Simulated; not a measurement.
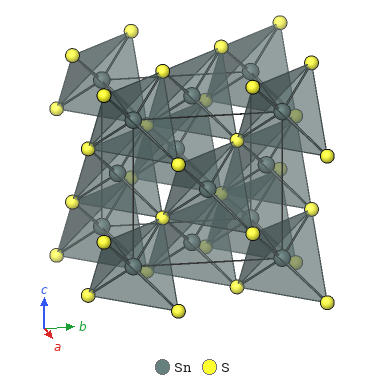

System: SnS, space group F-43m (No. 216). The picture shows the conventional cell.

Starting cell:
```
Sn S
1.0
     0.00000    3.26514    3.26514
     3.26514    0.00000    3.26514
     3.26514    3.26514    0.00000
Sn S
1 1
Direct
  0.00000 0.00000 0.00000
  0.25000 0.25000 0.25000
```

Method: all-electron LAPW DFT, no spin polarisation; energies at scaled volumes of the given cell, shape and fractions fixed, counted from the fit's minimum, third-order Birch-Murnaghan fit. Level: PBE.

- k mesh: 7×7×7
- occupations: Fermi–Dirac
- smearing width: 0.05 eV
- potentials: all electron LAPW, scalar relativistic
- program settings: basis error eV/atom 0.0005

Predict the energy and pressure against volume. The volume takes the values 32.72, 33.42, 34.11, 34.81, 35.51, 36.20, 36.90 Å³/atom.

A third-order Birch–Murnaghan fit gives V0 = 34.75 Å³/atom, B0 = 35 GPa and B′ = 3.5. The energy is 14.12 meV/atom at volume 32.72 Å³/atom and 13.29 meV/atom at 36.90 Å³/atom; the lowest computed point is at volume 34.81 Å³/atom (0.01 meV/atom), and no other minimum shows. The pressure falls from 2.33 GPa at volume 32.72 Å³/atom to −1.89 GPa at 36.90 Å³/atom, and changes sign near 34.75 Å³/atom.

| volume (Å³/atom) | energy (meV/atom) | pressure (GPa) |
| --- | --- | --- |
| 32.72 | 14.12 | 2.33 |
| 33.42 | 5.90 | 1.47 |
| 34.11 | 1.29 | 0.67 |
| 34.81 | 0.01 | −0.06 |
| 35.51 | 1.76 | −0.73 |
| 36.20 | 6.27 | −1.34 |
| 36.90 | 13.29 | −1.89 |

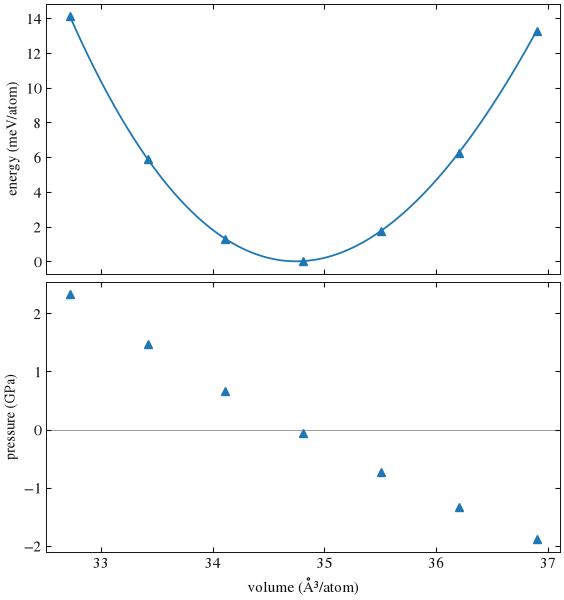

Cost: the PBE equation of state behind this (2 atoms in its input) took 71 s of wall time on one thread of Arm Neoverse V1. The host was shared, and the program was a development build.
